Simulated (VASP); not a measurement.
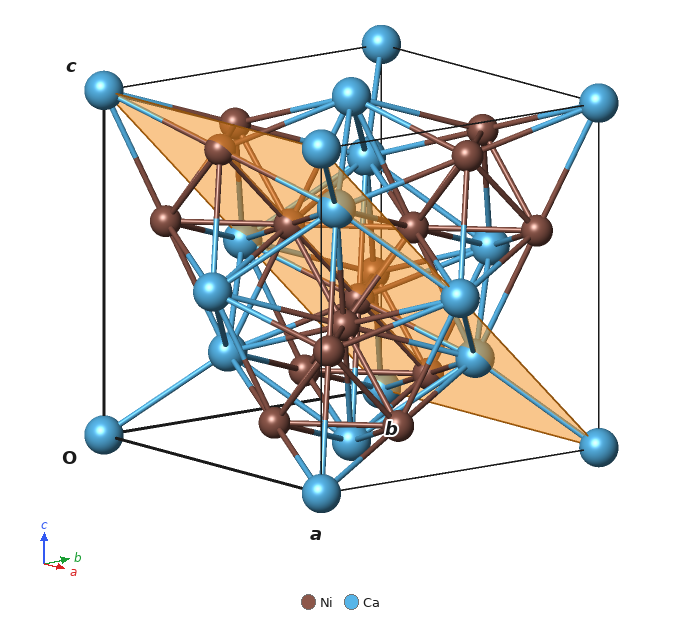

Crystal: CaNi2, coordinates from a relaxation with VASP Kohn-Sham DFT of a periodic cell, rev-vdW-DF2, VASP PAW PBE potentials, recommended in VASP. Every member of one family of equally spaced planes, hx + ky + lz = a whole number, that cuts the unit cell is shaded (one member passes through the origin O, touching the cell only at an edge or corner). All values are computed from the atomic coordinates in the standard setting (tolerance 0.002 Å).

a = 7.129 Å, b = 7.129 Å, c = 7.129 Å, α = 90.00°, β = 90.00°, γ = 90.00°.

Question: What are the Miller indices?

Answer: (0 1 1); the opposite sign names the same planes. The member next to the origin meets the axes a never, b at 1, c at 1.

Question: What is the spacing?

Answer: d = 5.041 Å.

Question: Which atoms of the cell lie in these planes (within 0.03 Å)?

Answer: 4 of the 16 Ni, 4 of the 8 Ca.

The rev-vdW-DF2 cell relaxation behind this (6 atoms in its input) needed 8.3 min of wall time on one MPI rank of Intel Xeon Platinum 8488C (Sapphire Rapids). The command was `mpirun -np 1 vasp_std > vasp.out`. The host was shared with other jobs.
